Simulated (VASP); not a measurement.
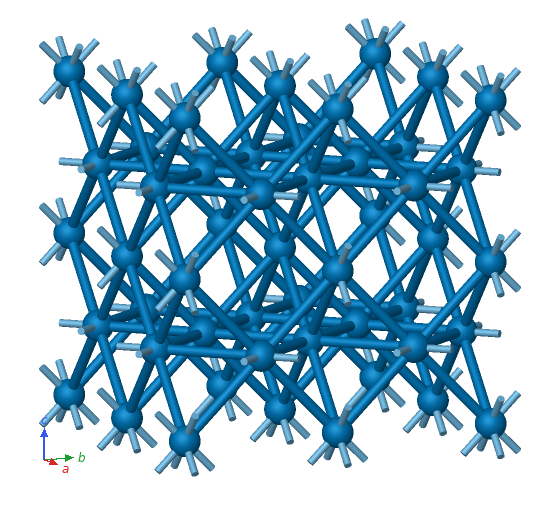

The picture shows a finite piece of the underlying net of a crystal structure, nodes on the atoms' positions. Nodes are coloured by topological kind. Edges to nodes outside the piece are drawn as stubs.

What net is this?

A uninodal 8-connected, three-periodic net. It is the reo net, known from the oxygen array of ReO3.

Give point symbol and coordination sequence.

3^8.4^8.5^8.6^4, sequence 8, 30, 68, 126, 180, 286.

The net was derived as follows. The compound is HoPd₃ (space group Pm-3m, No. 221), taken as an entry of the Crystallography Open Database, as set up for an electronic-structure calculation. Bonds are taken as Pd–Pd below 3.2 Å; Ho is left out of the net, as the electropositive filling of the structure; no other contact counts. Atoms with one bond or none are removed and atoms with two bonds are replaced by edges, until no such atom is left. Pd is an 8-connected node.

Cost: the PBE single point behind this (4 atoms in its input) took 4.5 min of wall time on one MPI rank of Intel Xeon 6975P-C (Granite Rapids). Launch command: `mpirun -np 1 vasp_std > vasp.out`. The host was shared, so the time is rough.
